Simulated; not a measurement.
**Energy of Pt along a strain of the cell**

System: Pt (I4/mmm, 1 atom in the cell).
Method: DFT PBEsol, scalar-relativistic, plane waves, PAW, no spin polarisation.

The 5 runs differ only in the geometry, by a strain of the cell at fixed fractional positions. Against run 3, the strain is εxx = η and εyy = η. The structure derives from an entry of the Crystallography Open Database.

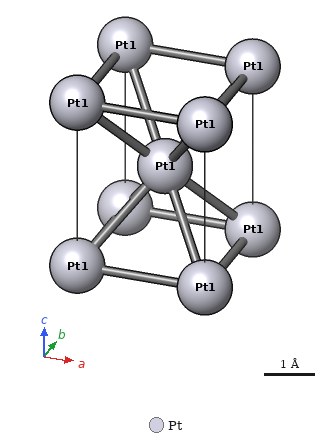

Figure 1. The structure of run 3 (ball-and-stick view of the cell 2 times as large as that of the calculation, set on its symmetry axes, seen at an oblique angle; atoms are numbered from 1 in the order of the input). An atom can appear more than once, as a periodic image.

### Input of run 3
```yaml
crystal:
  lattice:
    - [0.0, 1.9579, 1.860005]
    - [1.9579, 0.0, 1.860005]
    - [1.9579, 1.9579, 0.0]
  atoms:
    - { symbol: Pt, position: [0.0, 0.0, 0.0] }
basis:
  ecutwfc: 420
kpoints:
  mp_grid: { grid: [20, 20, 20] }
hamiltonian:
  xc: pbesol
scf:
  occupations: { method: gaussian, width: 0.15 }
output:
  forces: true
  stress: true
  eigenvalues: true
```

Command:
```bash
dft run input.yaml --threads 1 --pin off --max-ram 2560MiB --backend cpu --events-out ev --progress --plain --runs-dir out
```

Lattice vectors (Å) and fractional positions of run 3:
```
   0.000000    1.957900    1.860005
   1.957900    0.000000    1.860005
   1.957900    1.957900    0.000000
Pt  0.000000  0.000000  0.000000
```

Run 2 differs from it as follows:
```diff
-    - [0.0, 1.9579, 1.860005]
-    - [1.9579, 0.0, 1.860005]
-    - [1.9579, 1.9579, 0.0]
+    - [0.0, 1.9089525, 1.860005]
+    - [1.9089525, 0.0, 1.860005]
+    - [1.9089525, 1.9089525, 0.0]
```

### Results, with one run withheld

| run | strain parameter η (%) | free energy per atom, from the lowest run given (meV) | pressure (GPa) |
| --- | --- | --- | --- |
| 1 | −5.0000 | 374.93 | 67.61 |
| 2 | −2.5000 | ? | ? |
| 3 | 0.0000 | 34.35 | 17.96 |
| 4 | 2.5000 | 0.00 | 1.67 |
| 5 | 5.0000 | 30.20 | −10.56 |

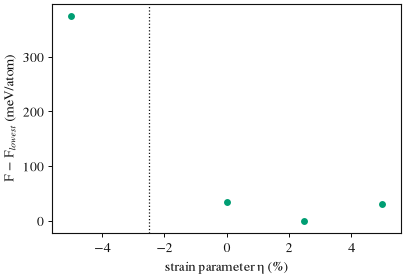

Figure 2. Free energy per atom of the runs given; the dotted line marks run 2.

Estimate the energy of run 2 from the others.

A quadratic polynomial in the coordinate, fitted to the 4 runs given, misses them by at most 5.69 meV per atom. With x = η − 0.6250, it reads F = 19.822 − 25.956 x + 6.5864 x² (meV per atom). At run 2 it gives 165.25 meV per atom, and the run itself gives 151.51. The fit has its minimum at η = 2.5954 %.

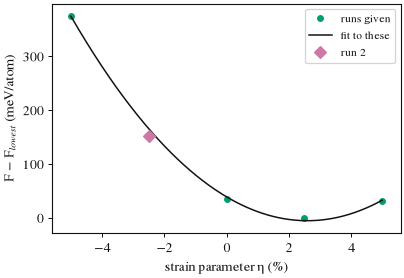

Figure 3. The fit and the withheld run.

### Output, shortened to warnings, some set-up lines, iterations and results (run 2)
```
Basis set: ecut = 420 eV, 275 PW (Γ), exchange–correlation on 36×36×40 points (8 copies of the dense FFT grid, shifted against one another)
Symmetry: 16 space group operations
k-points: 641 of 8000
Initial density: superposition of atomic densities (neutral atoms: chi_scale 0, normalization atom), corrected by the library's trained network
[...]
SCF iter   1: F=—  HF=-12383.665465 eV  |F-HF|=—  |Δ(HF+E_count)|=         —  Δρ=6.25e-3  dr2=3.72e-3  ethr=1.77e-3  ⟨swp⟩=5.0  Hψ=45770  notcnv=0
SCF iter   2: F=—  HF=-12383.663988 eV  |F-HF|=—  |Δ(HF+E_count)|=   1.48e-3  Δρ=1.95e-3  dr2=1.17e-4  ethr=2.06e-5  ⟨swp⟩=2.6  Hψ=17637  notcnv=0
SCF iter   3: F=—  HF=-12383.664007 eV  |F-HF|=—  |Δ(HF+E_count)|=   1.93e-5  Δρ=9.85e-4  dr2=2.28e-5  ethr=6.49e-7  ⟨swp⟩=2.3  Hψ=14394  notcnv=0
SCF iter   4: F=—  HF=-12383.664021 eV  |F-HF|=—  |Δ(HF+E_count)|=   1.41e-5  Δρ=1.19e-4  dr2=3.05e-7  ethr=1.27e-7  ⟨swp⟩=2.0  Hψ=14094  notcnv=0
SCF iter   5: F=-12383.664022 eV  HF=-12383.664022 eV  |F-HF|=1.18e-9  |Δ(HF+E_count)|=   3.95e-7  Δρ=1.25e-5  dr2=6.12e-9  ethr=1.69e-9  ⟨swp⟩=2.2  Hψ=11620  notcnv=0
SCF iter   6: F=-12383.664022 eV  HF=-12383.664022 eV  |F-HF|=9.09e-11  |Δ(HF+E_count)|=  1.49e-10  Δρ=1.45e-6  dr2=1.64e-10  ethr=3.40e-11  ⟨swp⟩=1.1  Hψ=25042  notcnv=0
SCF 1 converged in 6 iterations: F = -12383.664022 eV  dr2 = 1.64e-10
SCF converged after 6 iterations
Free energy (F): -12383.664022 eV
Harris-Foulkes:  -12383.664022 eV  (|F-HF|=9.09e-11)
Internal energy: -12383.647784 eV  (E = F + TS)
E sigma→0 (E₀):  -12383.655903 eV
Entropy (-TS):   -0.016237 eV (-16.237 meV/atom)
Fermi energy:    26.742182 eV
--- Per-component energies (eV) ---
  E_band       = -78.750423
  E_kinetic    = 642.986647
  E_local      = -1322.283239  (includes V_loc(G=0)·N_el)
  E_nonlocal   = 203.106960
  E_hartree    = 497.119264
  E_xc         = -262.365887
  E_vxc        = -305.093977  (∫ρ·V_xc dr)
  E_paw        = -9316.808871  (= ΣΔE_a)
  E_vpaw       = -291.705940  (= ΣTr[D̂ρ^β])
  E_aug_tail   = 0.000173  (compensation charges beyond the density's cutoff)
  E_ewald      = -2825.689813
  E_core_change = 0.286981  (= ΣΔE_core)
  E_smearing   = -0.016237  (= −TS)
  E_closure    = -0.000000  (closes the sum)
  Σ components = -12383.664022   (vs F -12383.664022, Δ=0.00e0)
--- Forces (eV/Å), atoms counted from 1 ---
  atom   1  Pt     0.00000000     0.00000000     0.00000000
  max |Σ_I F_I| component: 1.85e-32 eV/Å
--- Stress (GPa, compression-positive) ---
       38.235935       0.000000       0.000000
        0.000000      38.235935       0.000000
        0.000000       0.000000      41.869209
  P = ⅓ Tr σ = 39.4470 GPa (394.470 kbar)
```

Notes: Spin–orbit coupling is left out, which matters for Pt.

Cost: 5 timed runs behind this (PBEsol single point) needed 3.2 to 8.1 s of wall time each (median 6.9 s), on one thread of Intel Xeon Platinum 8259CL (Skylake/Cascade Lake). The hosts were shared, and the program was a development build.
